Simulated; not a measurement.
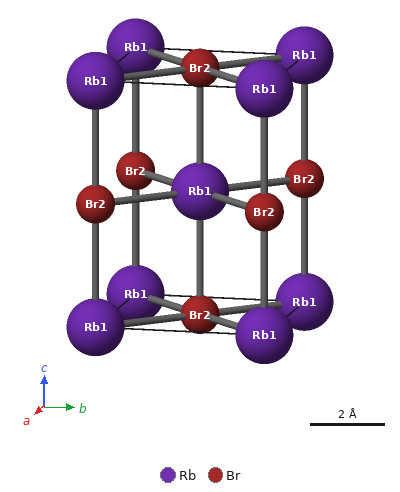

Fig. 1: The input geometry (ball-and-stick view of the cell 2 times as large as that of the calculation, set on its symmetry axes, seen slightly off an axis; atoms are numbered from 1 in the order of the input). Near neighbours in the crystal (not all of them lie inside the picture): Rb has 6 Br at 3.36 to 3.44 Å; Br has 6 Rb at 3.36 to 3.44 Å.

## Single-point calculation, with input and output: RbBr

RbBr (2 atoms in the cell), computed with DFT, PBEsol, all-electron LAPW, Dirac equation with spin-orbit coupling; levels at fixed fractional wave vectors of a strained or displaced cell.

The structure derives from an entry of the Crystallography Open Database. It belongs to a series of runs on one base structure; here: film at in-plane strain -0.02. Figures and captions count atoms from 1; the log counts them from 0 in places.

## Log
```
LAPW: plane waves up to 5.954 Å⁻¹, error target 5.0e-4 eV per atom; Dirac's equation on spinors; Br in spheres of 1.660 Å, 25 of its electrons in bands; Rb in spheres of 1.696 Å, 25 of its electrons in bands (how accurate: hamiltonian.pseudopotentials.lapw.basis_error, Limitations)
Engine: dft, x86_64-unknown-linux-gnu
Pseudopotentials: kind: all_electron
Pseudopotential: Rb, LAPW, valence charge 25, lapw/all_electron/dirac/gaussian/Rb, Dirac's equation, gaussian nucleus
Pseudopotential: Br, LAPW, valence charge 25, lapw/all_electron/dirac/gaussian/Br, Dirac's equation, gaussian nucleus
Functional definition: PBEsol
  exchange = pbesol_x
  correlation = pbesol_c
davidson cushion auto → on  (no smearing: the cushion is to keep the highest requested band from converging to the state above it; pin scf.eigensolver.cushion to override)
non-collinear run that drives no moment, with spin-orbit: no starting moment large enough to seed its density (crystal.atoms[].spin), no starting occupations that ask for one, no magnetisation constraint and no magnetic field, so the semilocal B_xc is pinned to zero
Crystal: 2 atoms, lattice volume = 77.458 Å³
Basis set: ecut = 135.05337453690555 eV, 283 PW (Γ), exchange–correlation at level 2
Bands: 60, of which v1, the nominal top of the filled ones, is band 50 counted from 1 (49 counted from 0)
Symmetry: 16 space group operations + 16 with time reversal
Magnetic group: BNS 139.532 (UNI 1192), of the structure as read, at distance tolerance 4.3e-5 Å
k-points: 30 of 216
Non-local potential: Rb, projectors of the file, none
Non-local potential: Br, projectors of the file, none
Initial density: superposition of atomic densities (chi_scale 0.1, normalization cell, long waves kept (reshape's long-wave potential 0.00 eV rms))
Initial wavefunctions: plane waves of lowest kinetic energy (no species holds an atomic orbital)
Functional: x = pbesol(κ = 0.804, μ = 0.12345679012345678), c = pbesol(β = 0.046)
iter 1 solved again at ethr=7.58e-4 eV; its pass at ethr=1.00e-1 eV (dr2=3.79e-1 eV) is discarded
SCF iter   1: F=—  HF=-151966.262243 eV  |F-HF|=—  |Δ(HF+E_count)|=         —  Δρ=1.34e-2  dr2=3.79e-1  dr2_m=0.00e0 (ungated)  ethr=7.58e-4  |M|=0.00e0 ∫|m|=0.00e0 μB  β_m=0.30  ⟨swp⟩=2.3  Hψ=10470  notcnv=0
preconditioner: auto → none  [insulator: Δε(μ)=4.641 eV  Ē_g=13.785 eV  n_scr=14 (ndim 8)  ℏωp=15.8 eV  f_vac=0.288  ε∞_Penn≈2.3]
SCF iter   2: F=—  HF=-151966.087232 eV  |F-HF|=—  |Δ(HF+E_count)|=   1.75e-1  Δρ=7.09e-3  dr2=1.07e-1  dr2_m=0.00e0 (ungated)  ethr=7.58e-4  |M|=0.00e0 ∫|m|=0.00e0 μB  β_m=0.42  ⟨swp⟩=2.1  Hψ=5732  notcnv=0
iter 3 solved again at ethr=1.60e-5 eV; its pass at ethr=2.13e-4 eV (dr2=8.01e-3 eV) is discarded
SCF iter   3: F=—  HF=-151966.072410 eV  |F-HF|=—  |Δ(HF+E_count)|=   1.48e-2  Δρ=2.02e-3  dr2=8.01e-3  dr2_m=0.00e0 (ungated)  ethr=1.60e-5  |M|=0.00e0 ∫|m|=0.00e0 μB  β_m=0.55  ⟨swp⟩=2.0  Hψ=9760  notcnv=0
SCF iter   4: F=—  HF=-151966.078726 eV  |F-HF|=—  |Δ(HF+E_count)|=   6.32e-3  Δρ=4.02e-4  dr2=2.93e-4  dr2_m=0.00e0 (ungated)  ethr=1.60e-5  |M|=0.00e0 ∫|m|=0.00e0 μB  β_m=0.58  ⟨swp⟩=3.6  Hψ=6212  notcnv=0
SCF iter   5: F=—  HF=-151966.079264 eV  |F-HF|=—  |Δ(HF+E_count)|=   5.38e-4  Δρ=6.22e-5  dr2=6.09e-6  dr2_m=0.00e0 (ungated)  ethr=5.86e-7  |M|=0.00e0 ∫|m|=0.00e0 μB  β_m=0.76  ⟨swp⟩=4.0  Hψ=6464  notcnv=0
SCF iter   6: F=—  HF=-151966.079287 eV  |F-HF|=—  |Δ(HF+E_count)|=   2.35e-5  Δρ=6.30e-6  dr2=6.33e-8  dr2_m=0.00e0 (ungated)  ethr=1.22e-8  |M|=0.00e0 ∫|m|=0.00e0 μB  β_m=0.66  ⟨swp⟩=4.0  Hψ=6744  notcnv=0
SCF iter   7: F=—  HF=-151966.079287 eV  |F-HF|=—  |Δ(HF+E_count)|=   3.30e-7  Δρ=2.53e-6  dr2=1.11e-8  dr2_m=0.00e0 (ungated)  ethr=1.27e-10  |M|=0.00e0 ∫|m|=0.00e0 μB  β_m=0.75  ⟨swp⟩=3.7  Hψ=6326  notcnv=0
SCF iter   8: F=—  HF=-151966.079287 eV  |F-HF|=—  |Δ(HF+E_count)|=   9.72e-9  Δρ=4.56e-7  dr2=2.98e-10  dr2_m=0.00e0 (ungated)  ethr=2.23e-11  |M|=0.00e0 ∫|m|=0.00e0 μB  β_m=0.82  ⟨swp⟩=3.7  Hψ=6302  notcnv=0
SCF iter   9: F=-151966.079287 eV  HF=-151966.079287 eV  |F-HF|=1.16e-10  |Δ(HF+E_count)|=  8.73e-10  Δρ=8.00e-8  dr2=9.87e-12  dr2_m=0.00e0 (ungated)  ethr=1.06e-11 (applied; sched 1.00e-12)  |M|=0.00e0 ∫|m|=0.00e0 μB  ⟨swp⟩=3.6  Hψ=6197  notcnv=0
SCF 1 converged in 9 iterations: F = -151966.079287 eV  dr2 = 9.87e-12
```

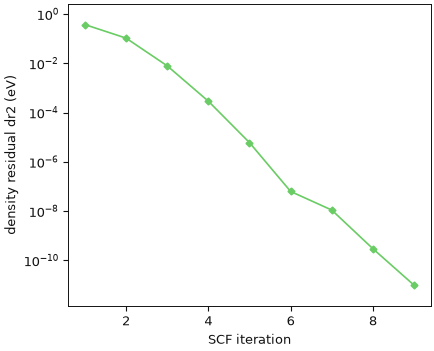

Fig. 2: Convergence of the self-consistent field: density residual dr2 against the SCF iteration. The residual falls at every step.

```
NSCF: frozen V_eff on 8 k-points
SCF converged after 9 iterations
Magnetization: |M| = 0.0000 μB,  M = (+0.0000, +0.0000, +0.0000) μB
Absolute magnetization: 0.0000 μB (∫|m|)
  site 0: m = (+0.0000, +0.0000, +0.0000) μB, |m| = 0.0000 μB  (R = 1.70 Å)
  site 1: m = (+0.0000, +0.0000, +0.0000) μB, |m| = 0.0000 μB  (R = 1.66 Å)
Free energy (F): -151966.079287 eV
Harris-Foulkes:  -151966.079287 eV  (|F-HF|=1.16e-10)
Internal energy: -151966.079287 eV  (E = F + TS)
E sigma→0 (E₀):  -151966.079287 eV
Fermi energy:    3.084160 eV
--- Per-component energies (eV) ---
  E_band       = -4271.888899
  E_kinetic    = 156060.426043
  E_xc         = -5159.499023
  E_electrostatic = -302867.006307  (all electrons and nuclei)
  E_smearing   = -0.000000  (= −TS)
  E_closure    = 0.000000  (closes the sum)
  E_atoms      = -151959.762303  (free atoms, spherical and without spin; not in F)
  Σ components = -151966.079287   (vs F -151966.079287, Δ=0.00e0)
  Basis errors (estimates in eV, not in F): energy 2.4e-4 per atom: plane waves 2.3e-4 (1.1e-4 summed), levels above the bands 0.0e0, relativity 2.3e-8, radial functions 1.9e-5, core shells 1.0e-7; eigenvalues (radial functions only) 7.0e-6; not estimated: angular momenta, meshes, grids; target (lapw.basis_error) 5.0e-4; muffin-tin radii Br 1.660 Å, Rb 1.696 Å
--- Forces (eV/Å), atoms counted from 1 ---
  atom   1  Rb    -0.00000000    -0.00000000     0.00000000
  atom   2  Br     0.00000000     0.00000000     0.00000000
  max |Σ_I F_I| component: 3.94e-27 eV/Å
--- Stress (GPa, compression-positive) ---
        0.815582      -0.000000       0.000000
       -0.000000       0.815582       0.000000
        0.000000       0.000000       0.008592
  P = ⅓ Tr σ = 0.5466 GPa (5.466 kbar)
--- Band table (eV; the first three rows and the last of 30) ---
  k-point 0: bands = ["-226.0389", "-226.0389", "-220.1434", "-220.1434", "-211.0159", "-211.0159", "-211.0144", "-211.0144", "-166.3219", "-166.3219", "-159.4891", "-159.4891", "-159.4878", "-159.4878", "-94.2623", "-94.2623", "-94.2608", "-94.2608", "-92.7122", "-92.7122", "-92.7120", "-92.7120", "-92.7103", "-92.7103", "-55.8508", "-55.8508", "-55.8497", "-55.8497", "-54.7664", "-54.7664", "-54.7654", "-54.7654", "-54.7646", "-54.7646", "-21.3596", "-21.3596", "-9.3267", "-9.3267", "-6.0517", "-6.0517", "-5.1739", "-5.1739", "-5.1682", "-5.1682", "2.5650", "2.5650", "3.0607", "3.0607", "3.0842", "3.0842", "7.2100", "7.2100", "10.0143", "10.0143", "10.1649", "10.1649", "10.1750", "10.1750", "10.9811", "10.9811"]
  k-point 1: bands = ["-226.0389", "-226.0389", "-220.1434", "-220.1434", "-211.0159", "-211.0159", "-211.0144", "-211.0144", "-166.3219", "-166.3219", "-159.4891", "-159.4891", "-159.4878", "-159.4878", "-94.2623", "-94.2623", "-94.2608", "-94.2608", "-92.7122", "-92.7122", "-92.7120", "-92.7120", "-92.7103", "-92.7103", "-55.8508", "-55.8508", "-55.8496", "-55.8496", "-54.7664", "-54.7664", "-54.7654", "-54.7654", "-54.7646", "-54.7646", "-21.3559", "-21.3559", "-9.3321", "-9.3321", "-6.0574", "-6.0574", "-5.1952", "-5.1952", "-5.1672", "-5.1672", "2.3242", "2.3242", "2.8163", "2.8163", "3.0305", "3.0305", "7.9964", "7.9964", "9.4217", "9.4217", "10.8464", "10.8464", "10.8704", "10.8704", "11.3086", "11.3086"]
  k-point 2: bands = ["-226.0389", "-226.0389", "-220.1434", "-220.1434", "-211.0159", "-211.0159", "-211.0144", "-211.0144", "-166.3219", "-166.3219", "-159.4891", "-159.4891", "-159.4878", "-159.4878", "-94.2623", "-94.2623", "-94.2608", "-94.2608", "-92.7122", "-92.7122", "-92.7120", "-92.7120", "-92.7103", "-92.7103", "-55.8508", "-55.8508", "-55.8496", "-55.8496", "-54.7664", "-54.7664", "-54.7654", "-54.7654", "-54.7646", "-54.7646", "-21.3487", "-21.3487", "-9.3043", "-9.3043", "-6.1102", "-6.1102", "-5.2616", "-5.2616", "-5.2381", "-5.2381", "2.1637", "2.1637", "2.6925", "2.6925", "2.9555", "2.9555", "8.6614", "8.6614", "9.2702", "9.2702", "11.7966", "11.7966", "12.5156", "12.5156", "12.6130", "12.6130"]
  k-point 29: bands = ["-226.0389", "-226.0389", "-220.1434", "-220.1434", "-211.0159", "-211.0159", "-211.0144", "-211.0144", "-166.3219", "-166.3219", "-159.4891", "-159.4891", "-159.4878", "-159.4878", "-94.2623", "-94.2623", "-94.2608", "-94.2608", "-92.7122", "-92.7122", "-92.7120", "-92.7120", "-92.7103", "-92.7103", "-55.8508", "-55.8508", "-55.8496", "-55.8496", "-54.7664", "-54.7664", "-54.7654", "-54.7654", "-54.7646", "-54.7646", "-21.3436", "-21.3436", "-9.2862", "-9.2862", "-6.1504", "-6.1504", "-5.3507", "-5.3507", "-5.2311", "-5.2311", "2.2456", "2.2456", "2.6090", "2.6090", "2.7375", "2.7375", "9.0636", "9.0636", "10.7909", "10.7909", "10.8726", "10.8726", "11.9718", "11.9718", "12.8833", "12.8833"]
```

This output came from the following input.

## Input
```yaml
crystal:
  lattice:
    - [3.35642528824, 3.35642528824, 0.0]
    - [-3.35642528824, 3.35642528824, 0.0]
    - [0.0, 3.35642528824, 3.43781933391]
  atoms:
    - { symbol: Rb, position: [0.0, 0.0, 0.0] }
    - { symbol: Br, position: [0.5, 0.5, 0.0] }
kpoints:
  mp_grid: { grid: [6, 6, 6] }
scf:
  occupations: { method: fixed }
  convergence: { dr2_threshold: 1.0e-10 }
hamiltonian:
  xc: pbesol
  pseudopotentials: { kind: all_electron, lapw: { basis_error: 0.0005 } }
magnetization:
  noncollinear: true
  spin_orbit: true
output:
  forces: true
  stress: true
  eigenstates:
    kpoints:
      - [0.0, 0.0, 0.0]
      - [-0.5, -0.5, -0.5]
      - [-0.5, 0.5, 0.0]
      - [0.0, 0.0, -0.5]
      - [0.0, -0.5, -0.5]
      - [0.0, 0.5, 0.0]
      - [-0.5, 0.0, 0.0]
      - [-0.5, 0.0, -0.5]
  eigenvalues: true
```

Launch command:
```bash
dft run input.yaml --threads 1 --pin off --max-ram 3072MiB --backend cpu --events-out ev --progress --plain --runs-dir out
```

## Results in brief

| quantity | value |
| --- | --- |
| outcome | converged |
| space group (tolerance 0.01 Å) | I4/mmm (139) |
| electrons in bands | 50 |
| free energy | −151966.0793 eV |
| Fermi energy | 3.084 eV |
| gap on the k-point mesh | 4.13 eV |
| net moment of the cell | 0.00 μB |
| integrated absolute moment | 0.00 μB |
| pressure | 0.55 GPa |
| largest force (length of the vector) | under 0.001 eV/Å |
| hardware | 1 thread of Intel Xeon (Granite Rapids), 64 GiB of memory available, shared host |
| wall time | 39 s |
| peak memory | 0.47 GiB |
